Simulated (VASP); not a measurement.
System: MgI₂ (space group P-3m1).

Method: plane-wave DFT, no spin polarisation; energies at scaled volumes of the given cell, shape and fractions fixed, counted from the fit's minimum, third-order Birch-Murnaghan fit (VASP 6.6.1). All runs: no spin polarisation.

k mesh 8×8×4; occupations Gaussian; smearing width 0.02 eV; wave cutoff 520 eV.

Settings that differ: r2SCAN: potentials VASP-PAW-PBE-potentials,-recommended; LDA: potentials VASP-PAW-LDA-potentials,-recommended.

What does the calculation give for the pressure against volume, with one curve for each functional? The cases: r2SCAN; LDA.

The fitted equilibrium volumes, smallest first, are LDA 32.033, r2SCAN 36.108 Å³/atom. The fitted bulk moduli, smallest first, are r2SCAN 29.6, LDA 35.3 GPa. For r2SCAN, the pressure falls from 1.32 GPa at volume 34.65 Å³/atom to −1.07 GPa at 37.54 Å³/atom, and changes sign near 36.07 Å³/atom. For LDA, the pressure falls from 1.53 GPa at volume 30.78 Å³/atom to −1.31 GPa at 33.34 Å³/atom, and changes sign near 32.03 Å³/atom.

r2SCAN:
| volume (Å³/atom) | pressure (GPa) |
| --- | --- |
| 34.65 | 1.32 |
| 35.37 | 0.62 |
| 36.10 | −0.02 |
| 36.82 | −0.57 |
| 37.54 | −1.07 |

LDA:
| volume (Å³/atom) | pressure (GPa) |
| --- | --- |
| 30.78 | 1.53 |
| 31.42 | 0.70 |
| 32.06 | −0.04 |
| 32.70 | −0.71 |
| 33.34 | −1.31 |

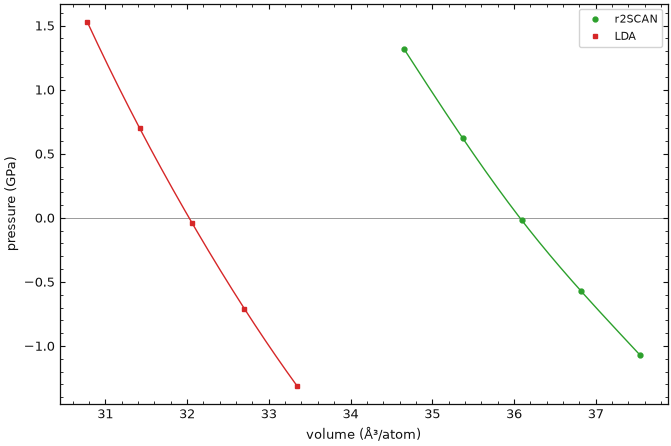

Keep in mind: the atomic fractions, and in a volume scan the shape, are frozen while scaling, which makes layered, chain and framework solids too stiff.

Wall time of the runs with 3 atoms in the input: LDA equation of state (5 runs), 25 s to 2.2 min each on one MPI rank of Intel Xeon Platinum 8488C (Sapphire Rapids); r2SCAN equation of state (6 runs), 98 s to 9.3 min each on one MPI rank of Intel Xeon 6975P-C (Granite Rapids). Launch command: `mpirun -np 1 vasp_std > vasp.out`. The times give a sense of scale, and aren't a controlled comparison. The hosts were shared with other jobs, which can slow a run.
